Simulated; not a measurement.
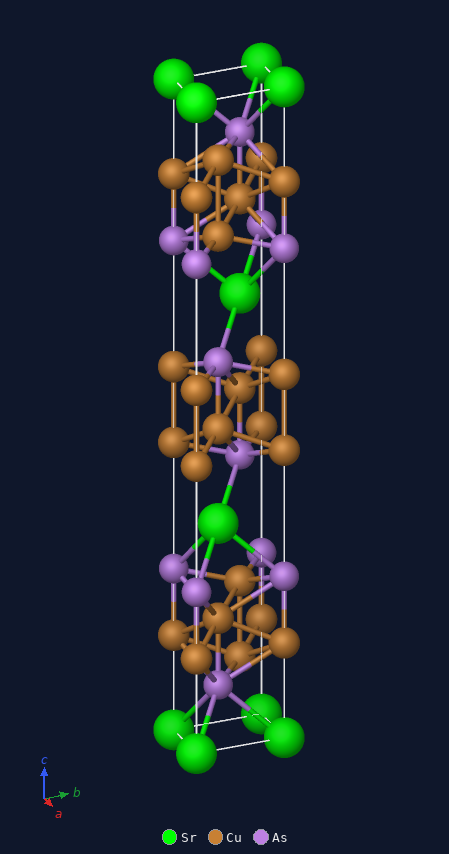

Structure drawing (ball-and-stick), viewed slightly off an axis. The parallelepiped is the conventional unit cell.

SrCu₄As₂, space group R-3m (No. 166), a = 4.150 Å, b = 4.150 Å, c = 23.659 Å, α = 90.00°, β = 90.00°, γ = 120.00°. The structure comes from a structure as deposited in the Crystallography Open Database. Earlier steps of the study may have refined or changed the cell and positions. It went into a calculation with the program.

This one geometry was computed with an electronic-structure code (DFT, plane waves, PAW) at three levels of theory: r2SCAN, PBE and PBE with spin-orbit coupling. It was relaxed beforehand with r2SCAN.

Question: Which level gives the highest pressure at this volume, and what does that say about its equilibrium volume?

Answer: Highest: PBE (2.8 GPa) and PBE with spin-orbit coupling (2.8 GPa), which points to the largest equilibrium volume. Lowest, with the smallest volume: r2SCAN (0.1 GPa). Levels within 0.5 GPa of each other can't be told apart.

Question: How does the band gap change with the level of theory?

Answer: All levels give a metal.

Question: Collect the results in a table.

Answer:
| level | cutoff (eV) | k-mesh of the run's cell | gap (eV) | pressure (GPa) |
| --- | --- | --- | --- | --- |
| r2SCAN | 500 | 8×8×8 | metal | 0.1 |
| PBE | 420 | 8×8×8 | metal | 2.8 |
| PBE with spin-orbit coupling | 420 | 8×8×8 | metal | 2.8 |

Gaps are taken on the k-mesh or band path of each run.

Time and hardware: 3 timed runs behind this (inputs of 7 atoms) took 16 to 66 s of wall time each, on 2 threads of AMD EPYC 7R13 (Zen 3), plus one NVIDIA H100 GPU for one of the runs. Among them: PBE band structure, 16 s on 2 threads; r2SCAN single point, 29 s on 2 threads. This isn't a like-for-like benchmark. The hosts were shared with other jobs. The program was a development build.
